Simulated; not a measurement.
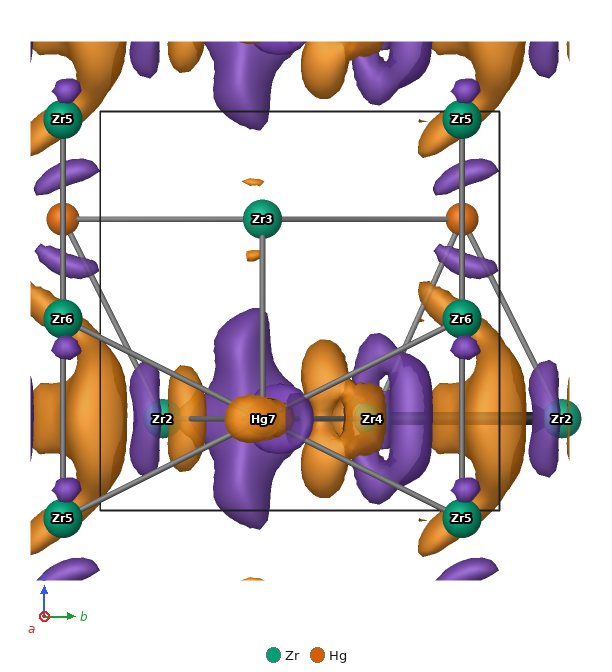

Zr3Hg. Zr4 was moved by 0.15 Å along [0 1 0] in the axes of the cell drawn (arrow, not to scale). Change of the density less the rigid motion of the neutral atom's own density: orange surfaces at +0.005 and purple ones at −0.005 e/Å³, in the cell of the calculation (origin moved) seen along the a axis.

Space group Pm-3n; the calculation finds a residual pressure of about 2 GPa at this fixed cell.

Level of theory: DFT PBE, scalar-relativistic, plane waves, PAW.

In a PAW calculation such maps are meaningful between the atoms, not at the nuclei.

### Describe the electronic response.

About 0.17 e is rearranged in the cell. Outside the cores the largest gain lies at the edge of the masked core of Zr, and the largest loss, 0.02 e/Å³, lies 1.2 Å from a zirconium nucleus.

### What restoring force does the calculation give for this move?

The force on it changes by 1.69 eV/Å along the move, against it: a stiffness of about 11 eV/Å² for this sublattice shift.

Of two timed runs behind this (inputs of 8 atoms), the shorter needed 47 s of wall time and the longer 64 s, on 2 threads of Intel Xeon at 2.7 GHz. Launch command: `dft run input.yaml --threads 2 --pin off --max-ram 4096MiB --backend cpu --events-out ev --progress --plain --runs-dir out`. The hosts were shared, and the program was a development build.
